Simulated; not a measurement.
# Single-point calculation, with input and output: CoSi47 (charge −2) (part 4 of 4)

CoSi47 (defect cell, 48 atoms in the cell, total charge −2); DFT, PBE, plane waves, PAW, Ueff = 8 eV on Co d; cutoff 420 eV, 3×2×2 k-mesh, Methfessel–Paxton smearing of 0.05 eV, collinear spins. The structure derives from an entry of the Crystallography Open Database. The run did not end well.

### What the program printed, continued
```
SCF iter  95: F=-34937.594198 eV  HF=-34937.594196 eV  |F-HF|=2.55e-6  |Δ(HF+E_count)|=   1.97e-6  S|Δr|=    0.00e0  Δρ=1.00e-4 (↑8.75e-5 ↓1.00e-4)  dr2=5.00e-5  dr2_m=1.51e-5  M=-0.080 μB ∫|m|=1.236 μB  β_m=0.16  ethr=2.82e-11  ⟨swp⟩=6.2  Hψ=9099  notcnv=0  defer=467
SCF iter  96: F=-34937.594465 eV  HF=-34937.594455 eV  |F-HF|=1.05e-5  |Δ(HF+E_count)|=   2.59e-4  S|Δr|=    0.00e0  Δρ=7.69e-5 (↑7.69e-5 ↓3.93e-5)  dr2=1.36e-5  dr2_m=4.63e-6  M=-0.113 μB ∫|m|=1.241 μB  β_m=0.64  ethr=2.82e-11  ⟨swp⟩=6.4  Hψ=9826  notcnv=0  defer=466
SCF iter  97: F=-34937.594987 eV  HF=-34937.594909 eV  |F-HF|=7.78e-5  |Δ(HF+E_count)|=   4.55e-4  S|Δr|=    0.00e0  Δρ=2.86e-4 (↑2.41e-4 ↓2.86e-4)  dr2=1.72e-4  dr2_m=1.28e-4  M=-0.169 μB ∫|m|=1.240 μB  β_m=0.74  ethr=2.82e-11  ⟨swp⟩=7.1  Hψ=10953  notcnv=0  defer=466
SCF iter  98: F=-34937.594877 eV  HF=-34937.594820 eV  |F-HF|=5.74e-5  |Δ(HF+E_count)|=   8.96e-5  S|Δr|=    0.00e0  Δρ=2.47e-4 (↑1.93e-4 ↓2.47e-4)  dr2=1.19e-4  dr2_m=9.47e-5  M=-0.157 μB ∫|m|=1.239 μB  β_m=0.87  ethr=2.82e-11  ⟨swp⟩=9.4  Hψ=17015  notcnv=0
SCF iter  99: F=-34937.594804 eV  HF=-34937.594775 eV  |F-HF|=2.98e-5  |Δ(HF+E_count)|=   4.53e-5  S|Δr|=    0.00e0  Δρ=1.64e-4 (↑1.25e-4 ↓1.64e-4)  dr2=4.88e-5  dr2_m=4.14e-5  M=-0.145 μB ∫|m|=1.238 μB  β_m=0.94  ethr=2.82e-11  ⟨swp⟩=4.6  Hψ=13942  notcnv=0
SCF iter 100: F=-34937.594792 eV  HF=-34937.594879 eV  |F-HF|=8.67e-5  |Δ(HF+E_count)|=   1.04e-4  S|Δr|=    0.00e0  Δρ=1.41e-4 (↑1.30e-4 ↓1.41e-4)  dr2=1.41e-4  dr2_m=2.91e-5  M=-0.153 μB ∫|m|=1.237 μB  β_m=0.80  ethr=2.82e-11  ⟨swp⟩=4.1  Hψ=13038  notcnv=0
SCF iter 101: F=—  HF=-34937.604250 eV  |F-HF|=—  |Δ(HF+E_count)|=         —  Δρ=1.72e-4 (↑1.33e-4 ↓1.72e-4)  dr2=1.54e-4  dr2_m=5.88e-5  M=-0.141 μB ∫|m|=1.217 μB  ethr=2.82e-11  ⟨swp⟩=5.4  Hψ=14927  notcnv=0
Mixer restart at iter 101: flushing history
iteration 101: the SCF's residuals had fallen too slowly under its mixing. It goes on by minimising its free energy, and can end on another state than longer mixing would; under `scf.algorithm: density_mixing` no SCF does so, but by `scf.convergence.dm_fallback`
SCF iter 102: F=—  HF=-34937.604445 eV  |F-HF|=—  |Δ(HF+E_count)|=   1.95e-4  Δρ=3.69e-5 (↑3.69e-5 ↓2.51e-5)  dr2=2.16e-5  dr2_m=2.89e-6  M=-0.139 μB ∫|m|=1.212 μB  ethr=2.82e-11  ⟨swp⟩=8.5  Hψ=20539  notcnv=0
```

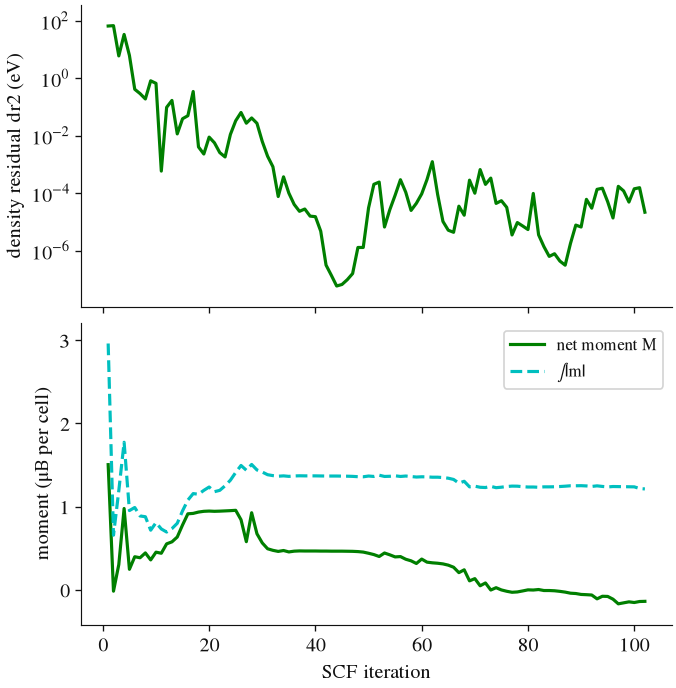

*Convergence of the self-consistent field: density residual dr2 and magnetic moment against the SCF iteration.*

The run ended after 102 iterations. The net moment goes from 1.5 to −0.1 μB per cell.

```
Error: SIGTERM received: cancelled by the caller after 102 completed SCF iterations
```

This output came from the following input.

### Input
```yaml
crystal:
  lattice:
    - [7.332, 0.0, 0.0]
    - [-4.888, 8.4662643472, 0.0]
    - [0.0, 0.0, 8.304]
  atoms:
    - { symbol: Co, position: [0.1111111111, 0.1666666667, 0.125], spin: 3.0 }
    - { symbol: Si, position: [0.1111111111, 0.1666666667, 0.625] }
    - { symbol: Si, position: [0.1111111111, 0.4166666667, 0.125] }
    - { symbol: Si, position: [0.1111111111, 0.4166666667, 0.625] }
    - { symbol: Si, position: [0.1111111111, 0.6666666667, 0.125] }
    - { symbol: Si, position: [0.1111111111, 0.6666666667, 0.625] }
    - { symbol: Si, position: [0.1111111111, 0.9166666667, 0.125] }
    - { symbol: Si, position: [0.1111111111, 0.9166666667, 0.625] }
    - { symbol: Si, position: [0.4444444444, 0.1666666667, 0.125] }
    - { symbol: Si, position: [0.4444444444, 0.1666666667, 0.625] }
    - { symbol: Si, position: [0.4444444444, 0.4166666667, 0.125] }
    - { symbol: Si, position: [0.4444444444, 0.4166666667, 0.625] }
    - { symbol: Si, position: [0.4444444444, 0.6666666667, 0.125] }
    - { symbol: Si, position: [0.4444444444, 0.6666666667, 0.625] }
    - { symbol: Si, position: [0.4444444444, 0.9166666667, 0.125] }
    - { symbol: Si, position: [0.4444444444, 0.9166666667, 0.625] }
    - { symbol: Si, position: [0.7777777778, 0.1666666667, 0.125] }
    - { symbol: Si, position: [0.7777777778, 0.1666666667, 0.625] }
    - { symbol: Si, position: [0.7777777778, 0.4166666667, 0.125] }
    - { symbol: Si, position: [0.7777777778, 0.4166666667, 0.625] }
    - { symbol: Si, position: [0.7777777778, 0.6666666667, 0.125] }
    - { symbol: Si, position: [0.7777777778, 0.6666666667, 0.625] }
    - { symbol: Si, position: [0.7777777778, 0.9166666667, 0.125] }
    - { symbol: Si, position: [0.7777777778, 0.9166666667, 0.625] }
    - { symbol: Si, position: [0.2222222222, 0.0833333333, 0.375] }
    - { symbol: Si, position: [0.2222222222, 0.0833333333, 0.875] }
    - { symbol: Si, position: [0.2222222222, 0.3333333333, 0.375] }
    - { symbol: Si, position: [0.2222222222, 0.3333333333, 0.875] }
    - { symbol: Si, position: [0.2222222222, 0.5833333333, 0.375] }
    - { symbol: Si, position: [0.2222222222, 0.5833333333, 0.875] }
    - { symbol: Si, position: [0.2222222222, 0.8333333333, 0.375] }
    - { symbol: Si, position: [0.2222222222, 0.8333333333, 0.875] }
    - { symbol: Si, position: [0.5555555556, 0.0833333333, 0.375] }
    - { symbol: Si, position: [0.5555555556, 0.0833333333, 0.875] }
    - { symbol: Si, position: [0.5555555556, 0.3333333333, 0.375] }
    - { symbol: Si, position: [0.5555555556, 0.3333333333, 0.875] }
    - { symbol: Si, position: [0.5555555556, 0.5833333333, 0.375] }
    - { symbol: Si, position: [0.5555555556, 0.5833333333, 0.875] }
    - { symbol: Si, position: [0.5555555556, 0.8333333333, 0.375] }
    - { symbol: Si, position: [0.5555555556, 0.8333333333, 0.875] }
    - { symbol: Si, position: [0.8888888889, 0.0833333333, 0.375] }
    - { symbol: Si, position: [0.8888888889, 0.0833333333, 0.875] }
    - { symbol: Si, position: [0.8888888889, 0.3333333333, 0.375] }
    - { symbol: Si, position: [0.8888888889, 0.3333333333, 0.875] }
    - { symbol: Si, position: [0.8888888889, 0.5833333333, 0.375] }
    - { symbol: Si, position: [0.8888888889, 0.5833333333, 0.875] }
    - { symbol: Si, position: [0.8888888889, 0.8333333333, 0.375] }
    - { symbol: Si, position: [0.8888888889, 0.8333333333, 0.875] }
magnetization:
  spin_polarized: true
total_charge: -2
kpoints:
  mp_grid: { grid: [3, 2, 2] }
scf:
  occupations: { method: methfessel_paxton, width: 0.05 }
hamiltonian:
  xc: pbe
  pseudopotentials: { kind: paw }
  hubbard: { sites: [{ species: Co, l: d, u_eff: 8.0 }], double_counting: amf }
output:
  forces: true
  stress: true
  populations: true
  efg: { quadrupole_moments_barn: { Co: 0.42 }, contact_densities: true }
```

Run as:
```bash
dft run input.yaml --threads 4 --pin off --max-ram 8192MiB --backend cpu --events-out ev --progress --plain --runs-dir out
```

### What the run reported

```tsv
quantity	value
outcome	stopped at the time limit
hardware	4 threads of Arm Neoverse V1, 24 GiB of memory available, shared host
wall time	10 min (CPU time 41 min)
peak memory	3.3 GiB
```

### Diagnosis

Settings noted for this run: hamiltonian.hubbard = {"sites": [{"species": "Co", "l": "d", "u_eff": 8.0}], "double_counting": "amf"}, scf.occupations.width = null, scf.occupations.method = "tetrahedron", scf.occupations.method = "methfessel_paxton", scf.occupations.width = 0.05. The run was cut off by its time limit, so the output is incomplete.
